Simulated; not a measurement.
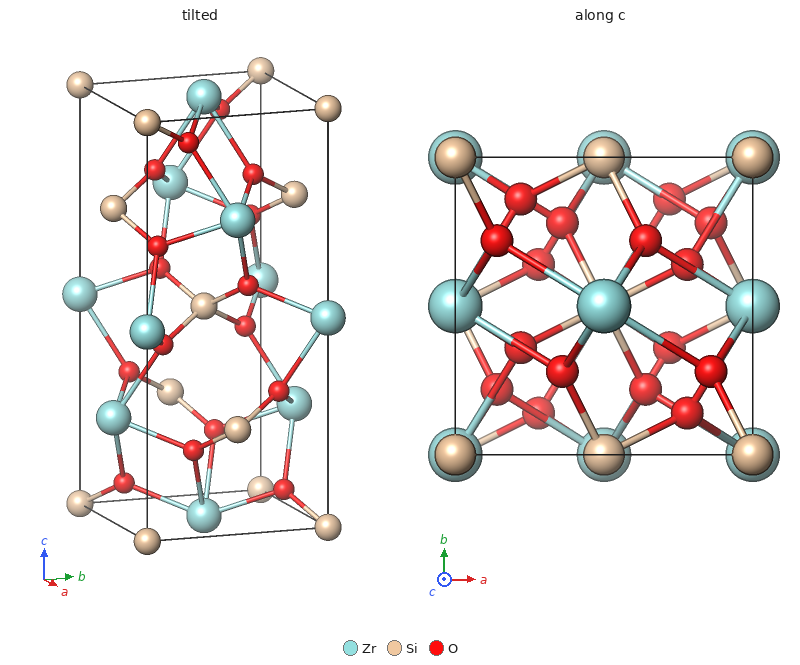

Drawn in the ball-and-stick manner and seen slightly off an axis and along the c axis. The conventional unit cell is outlined; an atom on or near a face, edge or corner is repeated at each equivalent position. Cell: a = 4.78 Å, b = 4.78 Å, c = 10.62 Å, α = 90.00°, β = 90.00°, γ = 90.00°.

The geometry is that of a structure as deposited in the Crystallography Open Database, scaled to 103.3 % of the listed volume, without relaxation. It was run through an electronic-structure code as a DFT input.

> Summary of the structure:

Composition: ZrSiO₄. It belongs to space group I4_1/a (No. 88) and has a body-centred tetragonal lattice. Cell content 4 Zr, 4 Si, 16 O; Z = 4. About every Zr there are eight O at about 2.2 to 2.3 Å. Si is linked to four O in a distorted tetrahedral arrangement at about 1.7 Å. The O atoms are each bonded to two Zr and one Si (about 2.2 to 2.3 Å to Zr, 1.7 Å to Si). Not all metal-metal contacts are counted. The bonds build a three-dimensional framework.

Calculation details: unnamed code, DFT, PAW plane waves, r2SCAN; cutoff 500 eV, k-points about 0.31 Å⁻¹ apart, Fermi-Dirac smearing of 0.1 eV, no spin polarisation.

> Predict the gap.

An insulator at this level, with a gap of 4.49 eV on the k-mesh.

> What does a Bader analysis give?

Zr +2.76 e; Si +3.29 e; O -1.51 e.

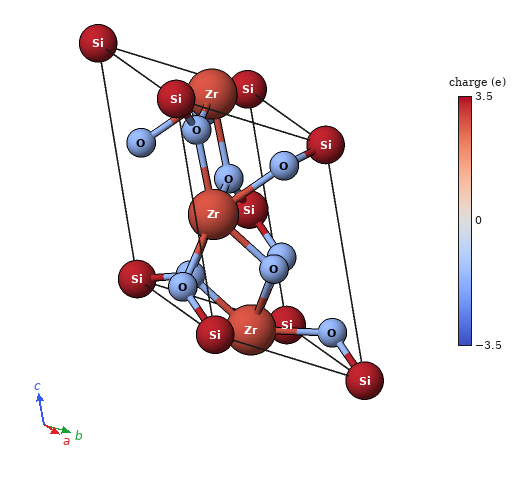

The atoms coloured by those charges. The run's cell of 12 atoms is drawn in a reduced setting, so axes and origin can differ from the first picture.

> Has the structure come to rest?

No. The largest force is 1.40 eV/Å, on O. The pressure is -5.5 GPa, so the cell would contract.

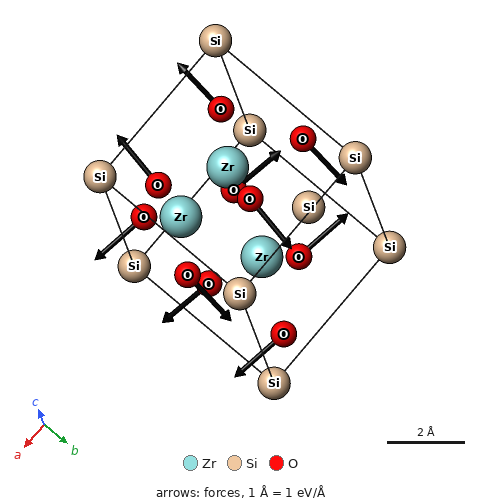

The forces as arrows. The run's cell of 12 atoms is drawn in a reduced setting, so axes and origin can differ from the first picture.

Time and hardware: the run behind this (12 atoms in its input) took 2.6 min of wall time on one thread (processor not recorded). The command was `dft run input.yaml --threads 1 --pin off --max-ram 2560MiB --backend cpu --events-out ev --progress --plain --runs-dir out`. The program was a development build.
